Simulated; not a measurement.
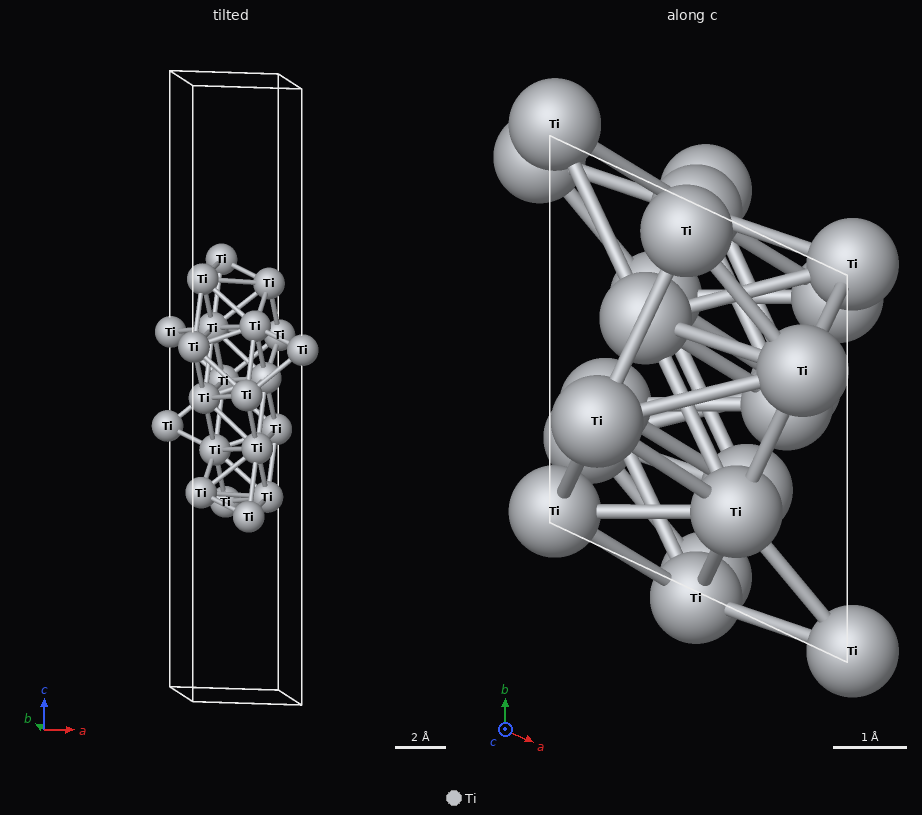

Drawn in the ball-and-stick manner and seen slightly off an axis and along the c axis. The edges of the simulation cell are marked.

Describe the arrangement of the atoms.

The element is titanium. The cell holds 15 atoms.

The model was built from a structure based on an entry of the Materials Project, from which, or from its relaxed cell, a slab was cut. The atoms were relaxed in a fixed cell with the program, DFT PBEsol, scalar-relativistic, plane waves, PAW.

Timing: the PBEsol relaxation behind this took 29 min of wall time on 2 threads of Intel Xeon at 2.5 GHz (Skylake/Cascade Lake). Shared host; development build.
